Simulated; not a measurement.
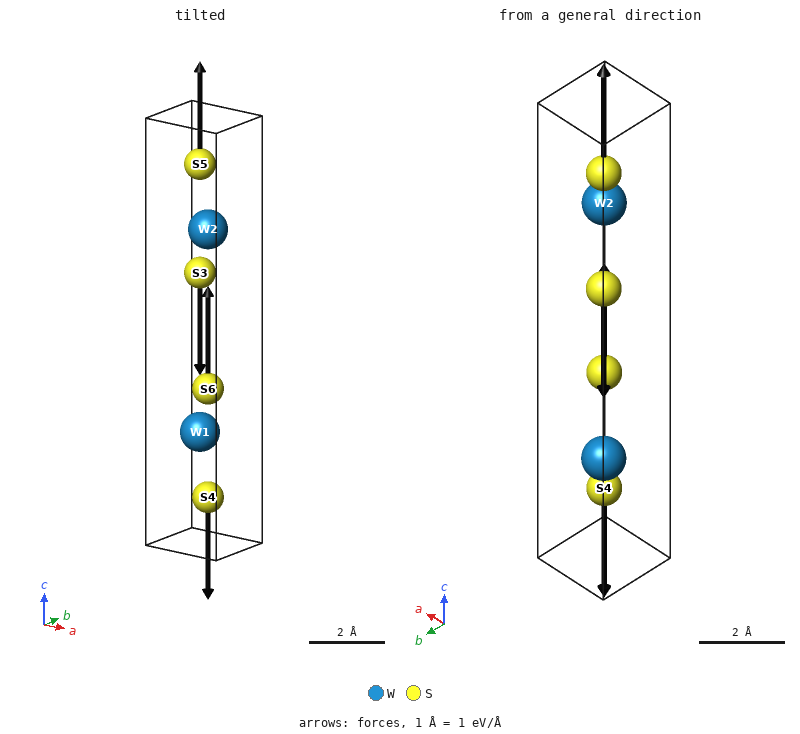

The image is a spheres-only drawing of a crystal, viewed slightly off an axis and from a general direction. The lines enclose the simulation cell; boundary atoms appear with their images. The arrows are the computed forces on the atoms.

System: WS2. Electronic-structure method: unnamed code, DFT PBE, scalar-relativistic, plane waves, PAW. Parameters: a basis cut at 420 eV, a 12×12×4 mesh of k-points, Gaussian smearing of 0.02 eV, no spin polarisation.

Is the structure at a minimum of the energy?

Answer. No. The atoms still feel forces of up to about 2.4 eV/Å, far above a usual threshold of 0.01 to 0.03 eV/Å.

Identify the atom with the maximum force.

Answer. All S atoms, about 2.4 eV/Å.

Origin of the cell: a structure as deposited in the Crystallography Open Database. The cell was then strained or its atoms displaced on purpose. It was run through an electronic-structure code as a DFT input.

The PBE single point behind this (6 atoms in its input) took 6.2 s of wall time on one thread (processor not recorded). The program was a development build.
